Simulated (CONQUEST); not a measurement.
## Pt: molecular dynamics (part 1 of 4)

The run: molecular dynamics of Pt (Fm-3m, 2 atoms in the cell). Method and program: Kohn-Sham DFT of a periodic cell, LDA-GTH, PseudoDojo NC LDA, no spin polarisation (CONQUEST 1.3).

The structure derives from an entry of the Crystallography Open Database.

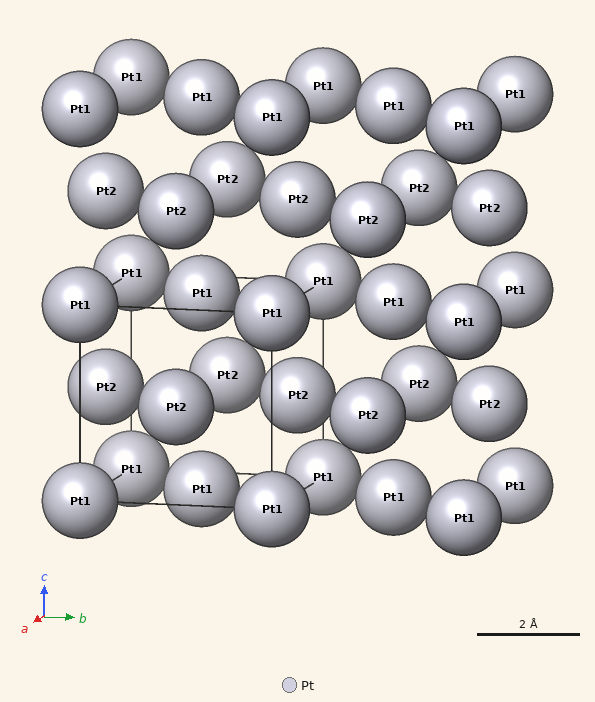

The input geometry (spheres-only view of the cell 2 times as large as that of the calculation, set on its symmetry axes, repeated 1 × 2 × 2, seen slightly off an axis; atoms are numbered from 1 in the order of the input).

The input
```
IO.Title Pt
IO.Coordinates coords.dat
IO.FractionalAtomicCoords T
IO.Iprint 2
IO.Iprint_init 1
General.NumberOfSpecies 1
General.PseudopotentialType hamann
General.FunctionalType 2
General.DifferentFunctional T
AtomMove.TypeOfRun md
Grid.GridCutoff 80
DM.SolutionMethod diagon
Diag.MPMesh T
Diag.GammaCentred T
Diag.MPMeshX 6
Diag.MPMeshY 6
Diag.MPMeshZ 4
Diag.kT 0.00099223
minE.SCTolerance 1e-5
SC.MaxIters 100
IO.AtomChargeOutput T
AtomMove.NumSteps 20
AtomMove.WriteExtXYZ T
AtomMove.OutputFreq 1
AtomMove.WriteXSF F
AtomMove.IonTemperature 1000
AtomMove.Timestep 1
MD.Ensemble nvt
General.RNGSeed 795
MD.Thermostat svr
MD.tauT 100
%block ChemicalSpeciesLabel
1 195.080 Pt
%endblock
```

Hardware: 1 thread of Intel Xeon @ 2.90GHz (Ice Lake), 64 GiB of memory available, shared host.

Launched with:
```bash
Conquest
```

What the program printed
```
Simulation cell dimensions:     5.2405 a0 x     5.2405 a0 x     7.4111 a0

      Atomic coordinates (a0)
         Atom         X         Y         Z  Species
            1    0.0000    0.0000    0.0000        1
            2    2.6202    2.6202    3.7056        1

         Monkhorst-Pack mesh:   6 x   6 x   4 gamma-centred
        This calculation includes non-local pseudopotentials,
         with a maximum core radius of      7.20632768

    Job title: Pt
    Job to be run: NVT MD run for    20 steps
      Initial ion temperature:  1000.000K

    Ground state search:
      Support functions represented with PAO basis
      1:1 PAO to SF mapping
      Non-spin-polarised electrons
      Solving for the K matrix using diagonalisation
      Using Fermi-Dirac smearing

    Integration grid size:     24 x   24 x   32

    Integration grid spacing:  0.218 a0 x 0.218 a0 x 0.232 a0

    Number of species:  1
    --------------------------------------------------------
    |   #  mass (au)  Charge (e)  SF Rad (a0)  NSF  Label  |
    --------------------------------------------------------
    |   1    195.080      18.000        7.643   16  Pt     |
    --------------------------------------------------------
          SCF tolerance:                 0.00001000
          SCF iterations:               100

    The functional used will be LDA GTH96

           radial cut-off to be used is taken to be max PAO cut-off radius for this species:    7.206328

           greatest ang. mom. for making density from PAOs:  2
    Minimum blocs/proc is      288. Maximum blocs/proc is      288
    set_atom_dens: In set_atomic_density, electrons :      36.000000000000
 matrix_size & matrix_size_padH =           32          32

    Screened ion int: energy:    -202.591065497015 Ha

    md_run: starting MD run with     20 steps
    init_md: MD ensemble is nvt
    init_vel: initial kinetic energy is    1000.000 K
    init_thermo: starting
    init_thermo: Thermostat type: svr
    init_thermo: Extended system: F
    init_thermo:Target temperature        T_ext =    1000.00
    init_thermo:Coupling time period      tau_T =     100.00
    init_baro:Barostat type:   none
    init_baro:Extended system: F
      PulayMixSC: Starting Pulay mixing, A_up =  0.500 A_dn =  0.500
      PulayMixSC: Spin non-polarised calculation.
          Harris-Foulkes Energy            :      -261.365964480734533 Ha
          Free Energy (E-TS)               :      -261.366433043837674 Ha
      PulayMixSC: Pulay iteration     1 residual:              0.34888E-02
          Harris-Foulkes Energy            :      -261.336931271353592 Ha
          Free Energy (E-TS)               :      -261.337392484116322 Ha
      PulayMixSC: Pulay iteration     2 residual:              0.55769E-03
          Harris-Foulkes Energy            :      -261.336706235796271 Ha
          Free Energy (E-TS)               :      -261.337167493973539 Ha
      PulayMixSC: Pulay iteration     3 residual:              0.19846E-03
          Harris-Foulkes Energy            :      -261.336689377358312 Ha
          Free Energy (E-TS)               :      -261.337147740442560 Ha
      PulayMixSC: Pulay iteration     4 residual:              0.10332E-04
          Harris-Foulkes Energy            :      -261.336689040997953 Ha
          Free Energy (E-TS)               :      -261.337147770875276 Ha
      PulayMixSC: Pulay iteration     5 residual:              0.13511E-05
      PulayMixSC: Reached SCF tolerance of  0.13511E-05 after      5 iterations
      | Number of electrons      =        36.000012
      | GS Energy as E-(1/2)TS   =      -261.336918405936615 Ha
      | Free Energy as E-TS      =      -261.337147770875276 Ha
      |* Harris-Foulkes energy   =      -261.336689040997953 Ha
      |* DFT total energy        =      -261.336689039828116 Ha

      force: Maximum force :        0.00000000(Ha/a0) on atom         1 in z direction
      force: Force Residual:        0.00000000 Ha/a0
      force: Total stress:          9.95779231     9.95779231     7.78077866 GPa
      force: Average pressure:     -9.23212110 GPa

      get_E_and_F: Change in energy during last step of electronic optimisation:  0.33636E-06

    MD step:      0 KE:         0.00950030 Ha IntEnergy:        -261.33668904 Ha TotalEnergy:        -261.32718875 Ha
    Ionic temperature       :   1000.00000000 K
    write_md_data: starting

    md_run: iteration     1
    integrate_pt: first call
    update_pos_and_box: starting

    Screened ion int: energy:    -202.591034561209 Ha

      PulayMixSC: Starting Pulay mixing, A_up =  0.500 A_dn =  0.500
      PulayMixSC: Spin non-polarised calculation.
          Harris-Foulkes Energy            :      -261.336686404160048 Ha
          Free Energy (E-TS)               :      -261.337143119291113 Ha
      PulayMixSC: Pulay iteration     1 residual:              0.59126E-05
      PulayMixSC: reached SCF residual of  0.59126E-05 after      1 iterations
      | Number of electrons      =        36.000000
      | GS Energy as E-(1/2)TS   =      -261.336914761725609 Ha
      | Free Energy as E-TS      =      -261.337143119291113 Ha
      |* Harris-Foulkes energy   =      -261.336686404160048 Ha
      |* DFT total energy        =      -261.336686210109235 Ha

      force: Maximum force :        0.00482504(Ha/a0) on atom         2 in y direction
      force: Force Residual:        0.00484038 Ha/a0
      force: Total stress:          9.97893541     9.89739036     7.77264790 GPa
      force: Average pressure:     -9.21632456 GPa

      get_E_and_F: Change in energy during last step of electronic optimisation: -0.26134E+03
    integrate_pt: second call

    MD step:      1 KE:         0.00946765 Ha IntEnergy:        -261.33668640 Ha TotalEnergy:        -261.32721875 Ha
    Ionic temperature       :    996.56369220 K
    Maximum force:               0.00482504 Ha/a0
    Force Residual:              0.00484038 Ha/a0
    Energy change:               0.00000264 Ha
    Conserved quantity H'   :   -261.32721875 Ha
    Components of conserved quantity
    Kinetic energy          :      0.00946765 Ha
    Potential energy        :   -261.33668640 Ha
    SVR energy              :     -0.00034394 Ha

      Simulation cell dimensions:     5.2405 a0 x     5.2405 a0 x     7.4111 a0

      Atomic coordinates (a0)
         Atom         X         Y         Z  Species
            1    0.0000    5.2337    0.0002        1
            2    2.6202    2.6270    3.7053        1
    get_T_and_KE: KE:     0.009812 Ha
    get_T_and_KE: T:   1032.767123 K
    get_P_and_stress:  P:    -8.270778 GPa
    get_P_and_stress: PV:     0.000000 Ha
    write_md_data: starting

    md_run: iteration     2
    integrate_pt: first call
    update_pos_and_box: starting

    Screened ion int: energy:    -202.590939957314 Ha

      PulayMixSC: Starting Pulay mixing, A_up =  0.500 A_dn =  0.500
      PulayMixSC: Spin non-polarised calculation.
          Harris-Foulkes Energy            :      -261.336666484502814 Ha
          Free Energy (E-TS)               :      -261.337118040623977 Ha
      PulayMixSC: Pulay iteration     1 residual:              0.47256E-05
      PulayMixSC: reached SCF residual of  0.47256E-05 after      1 iterations
      | Number of electrons      =        36.000000
      | GS Energy as E-(1/2)TS   =      -261.336892262563424 Ha
      | Free Energy as E-TS      =      -261.337118040623977 Ha
      |* Harris-Foulkes energy   =      -261.336666484502814 Ha
      |* DFT total energy        =      -261.336666385485728 Ha

      force: Maximum force :        0.00455254(Ha/a0) on atom         1 in y direction
      force: Force Residual:        0.00456552 Ha/a0
      force: Total stress:          9.97979745     9.80655914     7.82589593 GPa
      force: Average pressure:     -9.20408417 GPa

      get_E_and_F: Change in energy during last step of electronic optimisation: -0.26134E+03
    integrate_pt: second call

    MD step:      2 KE:         0.00974717 Ha IntEnergy:        -261.33666648 Ha TotalEnergy:        -261.32691932 Ha
    Ionic temperature       :   1025.98588237 K
    Maximum force:               0.00455254 Ha/a0
    Force Residual:              0.00456552 Ha/a0
    Energy change:               0.00001992 Ha
    Conserved quantity H'   :   -261.32726326 Ha
    Components of conserved quantity
    Kinetic energy          :      0.00974717 Ha
    Potential energy        :   -261.33666648 Ha
    SVR energy              :     -0.00006119 Ha

      Simulation cell dimensions:     5.2405 a0 x     5.2405 a0 x     7.4111 a0

      Atomic coordinates (a0)
         Atom         X         Y         Z  Species
            1    0.0000    5.2269    0.0005        1
            2    2.6202    2.6338    3.7051        1
    get_T_and_KE: KE:     0.009464 Ha
    get_T_and_KE: T:    996.222795 K
    get_P_and_stress:  P:    -8.291995 GPa
    get_P_and_stress: PV:     0.000000 Ha
    write_md_data: starting

    md_run: iteration     3
    integrate_pt: first call
    update_pos_and_box: starting

    Screened ion int: energy:    -202.590785072615 Ha

      PulayMixSC: Starting Pulay mixing, A_up =  0.500 A_dn =  0.500
      PulayMixSC: Spin non-polarised calculation.
          Harris-Foulkes Energy            :      -261.336638821566794 Ha
          Free Energy (E-TS)               :      -261.337084445319590 Ha
      PulayMixSC: Pulay iteration     1 residual:              0.50124E-05
      PulayMixSC: reached SCF residual of  0.50124E-05 after      1 iterations
      | Number of electrons      =        36.000000
      | GS Energy as E-(1/2)TS   =      -261.336861633443220 Ha
      | Free Energy as E-TS      =      -261.337084445319590 Ha
      |* Harris-Foulkes energy   =      -261.336638821566794 Ha
      |* DFT total energy        =      -261.336638704579798 Ha

      force: Maximum force :        0.00560560(Ha/a0) on atom         2 in y direction
      force: Force Residual:        0.00562667 Ha/a0
      force: Total stress:          9.99836957     9.73373901     7.79885140 GPa
      force: Average pressure:     -9.17698666 GPa

      get_E_and_F: Change in energy during last step of electronic optimisation: -0.26134E+03
    integrate_pt: second call

    MD step:      3 KE:         0.00939587 Ha IntEnergy:        -261.33663882 Ha TotalEnergy:        -261.32724295 Ha
    Ionic temperature       :    989.00852820 K
    Maximum force:               0.00560560 Ha/a0
    Force Residual:              0.00562667 Ha/a0
    Energy change:               0.00002766 Ha
    Conserved quantity H'   :   -261.32730413 Ha
    Components of conserved quantity
    Kinetic energy          :      0.00939587 Ha
    Potential energy        :   -261.33663882 Ha
    SVR energy              :     -0.00071477 Ha

      Simulation cell dimensions:     5.2405 a0 x     5.2405 a0 x     7.4111 a0

      Atomic coordinates (a0)
         Atom         X         Y         Z  Species
            1    0.0001    5.2201    0.0007        1
            2    2.6202    2.6406    3.7049        1
    get_T_and_KE: KE:     0.010049 Ha
    get_T_and_KE: T:   1057.804583 K
    get_P_and_stress:  P:    -8.208517 GPa
    get_P_and_stress: PV:     0.000000 Ha
    write_md_data: starting

    md_run: iteration     4
    integrate_pt: first call
    update_pos_and_box: starting

    Screened ion int: energy:    -202.590561353203 Ha

      PulayMixSC: Starting Pulay mixing, A_up =  0.500 A_dn =  0.500
      PulayMixSC: Spin non-polarised calculation.
          Harris-Foulkes Energy            :      -261.336592840086155 Ha
          Free Energy (E-TS)               :      -261.337033346106352 Ha
      PulayMixSC: Pulay iteration     1 residual:              0.53960E-05
      PulayMixSC: reached SCF residual of  0.53960E-05 after      1 iterations
      | Number of electrons      =        36.000000
      | GS Energy as E-(1/2)TS   =      -261.336813093096282 Ha
      | Free Energy as E-TS      =      -261.337033346106352 Ha
      |* Harris-Foulkes energy   =      -261.336592840086155 Ha
      |* DFT total energy        =      -261.336592721228385 Ha

      force: Maximum force :        0.00685460(Ha/a0) on atom         1 in y direction
      force: Force Residual:        0.00687522 Ha/a0
      force: Total stress:         10.00525012     9.65585029     7.77753388 GPa
      force: Average pressure:     -9.14621143 GPa

      get_E_and_F: Change in energy during last step of electronic optimisation: -0.26134E+03
    integrate_pt: second call

    MD step:      4 KE:         0.00996286 Ha IntEnergy:        -261.33659284 Ha TotalEnergy:        -261.32662998 Ha
    Ionic temperature       :   1048.68923582 K
    Maximum force:               0.00685460 Ha/a0
    Force Residual:              0.00687522 Ha/a0
    Energy change:               0.00004598 Ha
    Conserved quantity H'   :   -261.32734475 Ha
    Components of conserved quantity
    Kinetic energy          :      0.00996286 Ha
    Potential energy        :   -261.33659284 Ha
    SVR energy              :     -0.00097071 Ha

      Simulation cell dimensions:     5.2405 a0 x     5.2405 a0 x     7.4111 a0

      Atomic coordinates (a0)
         Atom         X         Y         Z  Species
            1    0.0001    5.2132    0.0009        1
            2    2.6202    2.6475    3.7046        1
    get_T_and_KE: KE:     0.010219 Ha
    get_T_and_KE: T:   1075.629699 K
    get_P_and_stress:  P:    -8.161422 GPa
    get_P_and_stress: PV:     0.000000 Ha
    write_md_data: starting

    md_run: iteration     5
    integrate_pt: first call
    update_pos_and_box: starting

    Screened ion int: energy:    -202.590270002402 Ha

      PulayMixSC: Starting Pulay mixing, A_up =  0.500 A_dn =  0.500
      PulayMixSC: Spin non-polarised calculation.
          Harris-Foulkes Energy            :      -261.336527329783962 Ha
          Free Energy (E-TS)               :      -261.336964555288944 Ha
      PulayMixSC: Pulay iteration     1 residual:              0.58553E-05
      PulayMixSC: reached SCF residual of  0.58553E-05 after      1 iterations
      | Number of electrons      =        36.000000
      | GS Energy as E-(1/2)TS   =      -261.336745942536481 Ha
      | Free Energy as E-TS      =      -261.336964555288944 Ha
      |* Harris-Foulkes energy   =      -261.336527329783962 Ha
      |* DFT total energy        =      -261.336527204836784 Ha

      force: Maximum force :        0.00804322(Ha/a0) on atom         2 in y direction
      force: Force Residual:        0.00807092 Ha/a0
      force: Total stress:          9.99515533     9.54171593     7.70957225 GPa
      force: Average pressure:     -9.08214784 GPa

      get_E_and_F: Change in energy during last step of electronic optimisation: -0.26134E+03
    integrate_pt: second call

    MD step:      5 KE:         0.01011444 Ha IntEnergy:        -261.33652733 Ha TotalEnergy:        -261.32641289 Ha
    Ionic temperature       :   1064.64461771 K
    Maximum force:               0.00804322 Ha/a0
    Force Residual:              0.00807092 Ha/a0
    Energy change:               0.00006551 Ha
    Conserved quantity H'   :   -261.32738360 Ha
    Components of conserved quantity
    Kinetic energy          :      0.01011444 Ha
    Potential energy        :   -261.33652733 Ha
    SVR energy              :     -0.00053179 Ha

      Simulation cell dimensions:     5.2405 a0 x     5.2405 a0 x     7.4111 a0

      Atomic coordinates (a0)
         Atom         X         Y         Z  Species
            1    0.0001    5.2062    0.0012        1
            2    2.6201    2.6545    3.7044        1
    get_T_and_KE: KE:     0.009676 Ha
    get_T_and_KE: T:   1018.443683 K
    get_P_and_stress:  P:    -8.149715 GPa
    get_P_and_stress: PV:     0.000000 Ha
    write_md_data: starting

    md_run: iteration     6
    integrate_pt: first call
    update_pos_and_box: starting
```
